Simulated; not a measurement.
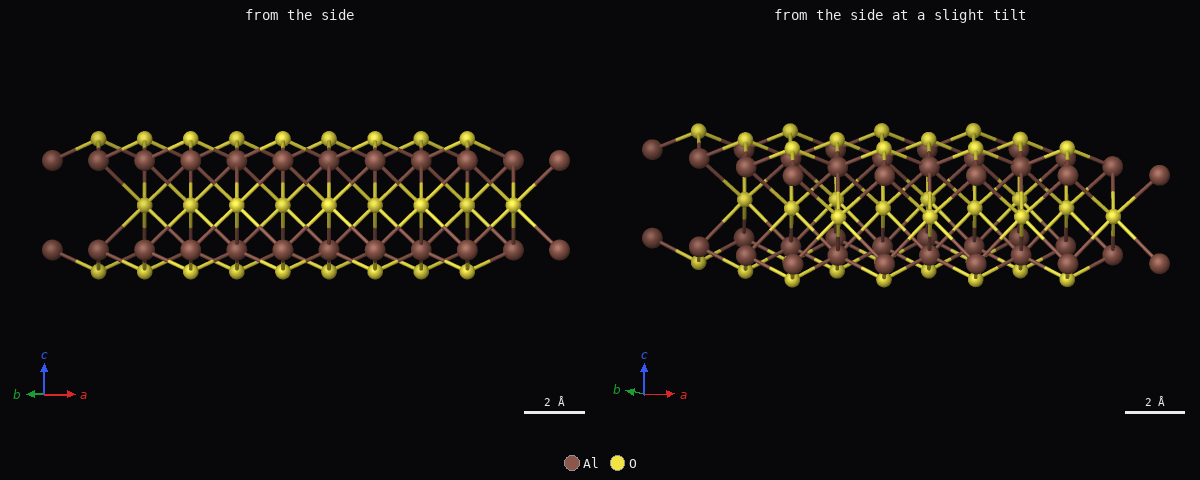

A ball-and-stick picture of a periodic slab, seen from the side and from the side at a slight tilt. The surface normal points up in side views; the vacuum is left out. 4×3 cells are drawn in the plane, with atoms at the edges repeated.

The cell holds 2 Al, 3 O.

**What is exposed at the top and at the bottom?**

The top face ends in O, the bottom face in O. The two faces are alike.

**What is its extent along the surface normal?**

About 4.5 Å from the lowest to the highest atom.

**Write the layer sequence, upper face first.**

Five planes: O / Al / O / Al / O.

**What is bonded to what?**

The coordination shell of Al holds six O in a distorted octahedral arrangement at about 1.9 to 2.3 Å. O takes two kinds of site: 2h with three Al in a trigonal pyramidal arrangement at about 1.9 Å; 1f with six Al in a trigonal prismatic arrangement at about 2.3 Å. The contacts within bonding distance build Al2O3 layers parallel to the surface.

The structure comes from a structure listed in the Materials Project. The cell was then strained or its atoms displaced on purpose. It went into a calculation with the program.

At this level of theory the run's own cell isn't at rest (stretched, at -25 GPa and forces up to 2.3 eV/Å), so its distances can differ from those at equilibrium, the more so the softer the solid.
